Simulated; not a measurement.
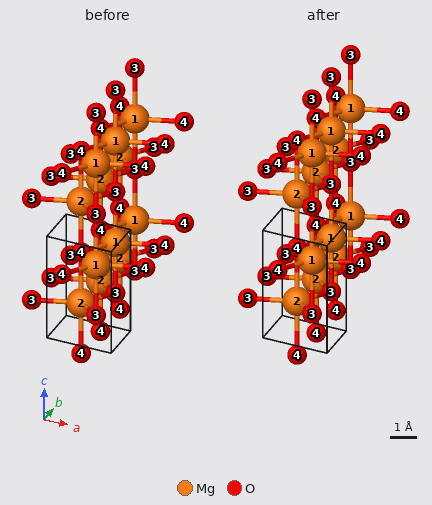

Left: a symmetric starting cell of MgO. Right: the same structure after one change, at the same scale. The picture is a ball-and-stick view of the cell of the calculation, repeated 1 × 3 × 2 with one cell outlined, seen slightly off an axis.

Theory: DFT PBE, scalar-relativistic, plane waves, PAW. Settings: plane-wave cutoff 420 eV; k-point mesh 9 × 9 × 6; occupations gaussian; smearing width 0.02 eV; no spin polarisation.

Question: Which change leads from the left to the right?

Answer: The cell is strained by +5.8 % along c and −0.2 % across it (volume +5.5 %), the atoms keeping their fractional coordinates. No relaxation follows. The starting cell wasn't computed here and needn't be at equilibrium, so the pressure needn't be due to the change alone.

Question: What does the change do?

Answer: The pressure is −1.8 GPa (not all of it need come from the change, since the unchanged cell can be under pressure at this level too). The principal stresses (compression positive) are −6.3 GPa along c and 0.4 GPa across it. All forces vanish by symmetry. Near-neighbour distances before and after: Mg–O 2.089 → 2.211 Å. The space group stays P6_3/mmc (No. 194).

Cost: the PBE single point behind this (4 atoms in its input) needed 2.4 s of wall time on one thread (processor not recorded). The program was a development build.
